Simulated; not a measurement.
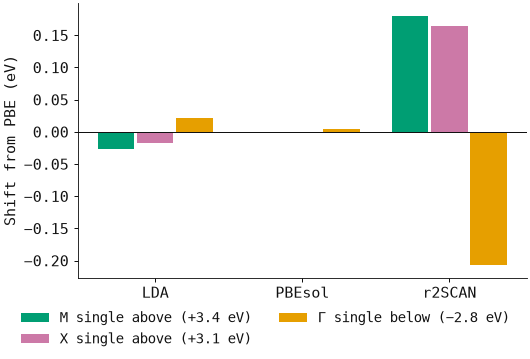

Levels near the Fermi level of Bi, space group C2/m, 2 atoms in the primitive cell (a = 4.69 Å, b = 4.69 Å, c = 3.36 Å, α = 106.21°, β = 106.21°, γ = 83.84°), a metal, by four methods on one cell, as shifts from PBE. Each level is counted from the Fermi level of its run and named by k point, degeneracy (spin aside) and side; the legend gives its PBE energy. In reduced coordinates of the cell that was run, M is (−0.5, 0, 0) and X is (−0.5, 0.5, 0).

**Which method departs most from PBE, and how?**

r2SCAN: it moves M single above by +0.18 eV, X single above by +0.16 eV and Γ single below by −0.21 eV. At these levels the other methods stay within 0.03 eV of PBE.

```csv
method,M single above (eV),X single above (eV),Γ single below (eV)
LDA,3.38,3.12,−2.77
PBE,3.41,3.14,−2.79
PBEsol,3.41,3.14,−2.78
r2SCAN,3.59,3.31,−2.99
```

Settings. LDA: all-electron LAPW, 6×6×9 k mesh, Fermi-Dirac smearing of 0.05 eV. PBE: all-electron LAPW, 6×6×9 k mesh, Fermi-Dirac smearing of 0.05 eV. PBEsol: all-electron LAPW, 6×6×9 k mesh, Fermi-Dirac smearing of 0.05 eV. r2SCAN: all-electron LAPW, 6×6×9 k mesh, Fermi-Dirac smearing of 0.05 eV. No run carries moments or holds spin-orbit coupling.

Spin-orbit coupling is left out, which matters for Bi. This isn't the form of Bi at room conditions, which is rhombohedral. The Fermi levels are those of this mesh and smearing.

Wall-clock times with 2 atoms in the input: LDA single point, 38 s; r2SCAN single point, 47 s; PBE single point, 70 s; PBEsol band structure, 90 s. They ran on one thread of various Arm Neoverse and Intel Xeon processors. Launch command: `dft run input.yaml --threads 1 --pin off --max-ram 3072MiB --backend cpu --events-out ev --progress --plain --runs-dir out`. This isn't a like-for-like benchmark. The hosts were shared with other jobs. The program was a development build.
